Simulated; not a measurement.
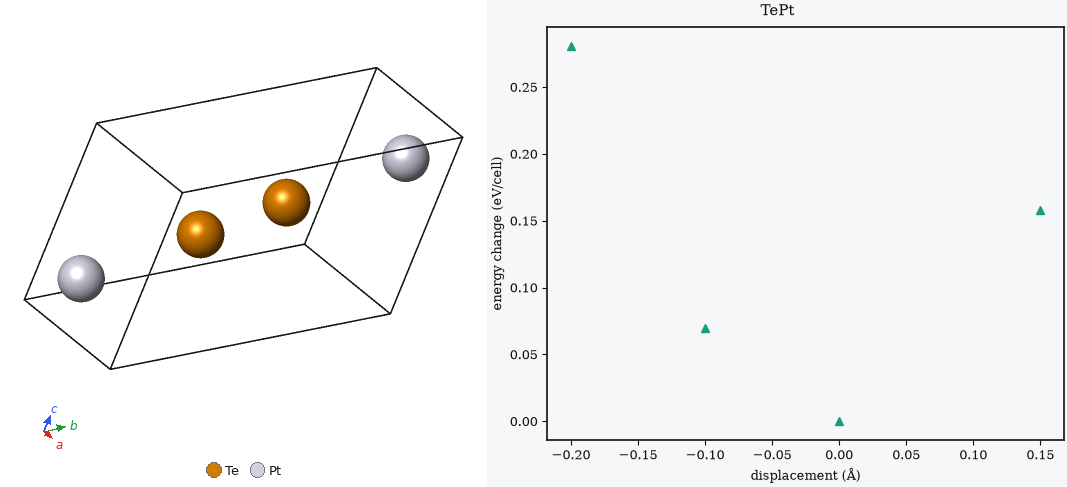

Plotted: energy change against displacement for TePt, space group R-3m (No. 166). The cell is drawn beside the plot.

The given structure:
```yaml
crystal:
  lattice:
    - [1.98157, 1.14406, 6.66103]
    - [-1.98157, 1.14406, 6.66103]
    - [0.00000, -2.28812, 6.66103]
  atoms:
    - { symbol: Te, position: [0.59800, 0.59800, 0.59800] }
    - { symbol: Te, position: [0.40200, 0.40200, 0.40200] }
    - { symbol: Pt, position: [0.87033, 0.87033, 0.87033] }
    - { symbol: Pt, position: [0.12967, 0.12967, 0.12967] }
```

Calculation: all atoms of one element of a crystal moved along a line, all else fixed, by plane-wave density functional theory with PAW datasets, free energies less that of the undisturbed cell, pressure positive in compression; scalar-relativistic. Level: r2SCAN, no spin polarisation.

wave cutoff 500 eV; k mesh 12×12×12; occupations Gaussian; smearing width 0.15 eV; k shift (0, 0, 0) (mesh steps); start as given; moved element Te; direction (0, −0.6468, −0.7626) (Cartesian unit vector).

From this curve and the settings, what does the calculation give for the force along the direction (sum over moved atoms) and pressure at the same points?

The force along the direction (sum over moved atoms) falls from 2.81 eV/Å at displacement −0.20 Å to −2.11 eV/Å at 0.15 Å, and changes sign near 0.00 Å. The pressure goes from 4.222 GPa at displacement −0.20 Å to 3.539 GPa at 0.15 Å, not monotonically, with a low of 2.657 GPa at 0.00 Å.

```
displacement (Å)  force along the direction (sum over moved atoms) (eV/Å)  pressure (GPa)
           -0.20                                                     2.81           4.222
           -0.10                                                     1.40           3.049
            0.00                                                     0.00           2.657
            0.15                                                    -2.11           3.539
```

Keep in mind: reference crystal is not relaxed.

Time and hardware: 4 of the runs behind this (r2SCAN single point; inputs of 4 atoms) took 74 s to 6.7 min of wall time each, on one thread of Arm Neoverse V1 or Intel Xeon Platinum 8259CL (Skylake/Cascade Lake). Launch command: `dft run input.yaml --threads 1 --pin off --max-ram 2560MiB --backend cpu --events-out ev --progress --plain --runs-dir out`. The hosts were shared with other jobs. The program was a development build.
